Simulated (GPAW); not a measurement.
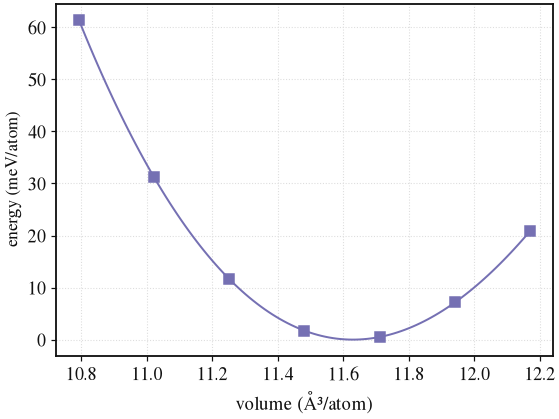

Plotted: energy against volume.

How it was computed, with GPAW 26.7.0: PAW DFT in plane waves, on a grid or in atomic orbitals, no spin polarisation; energies at scaled volumes of the given cell, shape and fractions fixed, counted from the fit's minimum, third-order Birch-Murnaghan fit. Level: r2SCAN.

**For which of these solids was it computed?**
A. KF, Fm-3m (No. 225)
B. HfN, Fm-3m (No. 225)
C. BN, P6_3mc (No. 186)
D. SnSe, Fm-3m (No. 225)

B, HfN: energy from 0.45 meV/atom to 61.46 meV/atom, V0 11.63 Å³/atom, B0 288 GPa. The others give: BN, energy from 0.46 meV/atom to 34.24 meV/atom, V0 5.898 Å³/atom, B0 391 GPa; SnSe, energy from 0.04 meV/atom to 16.50 meV/atom, V0 27.18 Å³/atom, B0 53.4 GPa; KF, energy from 0.09 meV/atom to 10.24 meV/atom, V0 18.82 Å³/atom, B0 35.3 GPa.

For BN, limits of the calculation: the fit and the printed pressures may not fully agree, or the minimum may lie near the end of the range; the atomic fractions, and in a volume scan the shape, are frozen while scaling, which makes layered, chain and framework solids too stiff.

For HfN, limits of the calculation: the fit and the printed pressures may not fully agree, or the minimum may lie near the end of the range.

For KF, limits of the calculation: the fit and the printed pressures may not fully agree, or the minimum may lie near the end of the range.

For SnSe, limits of the calculation: the fit and the printed pressures may not fully agree, or the minimum may lie near the end of the range.

Timing: 4 timed runs behind this (r2SCAN equation of state; inputs of 2 to 4 atoms) took 3.5 to 11 min of wall time each, on 1 to 4 threads or MPI ranks of various AMD EPYC, Arm Neoverse and Intel Xeon processors. The hosts were shared with other jobs, which can slow a run.
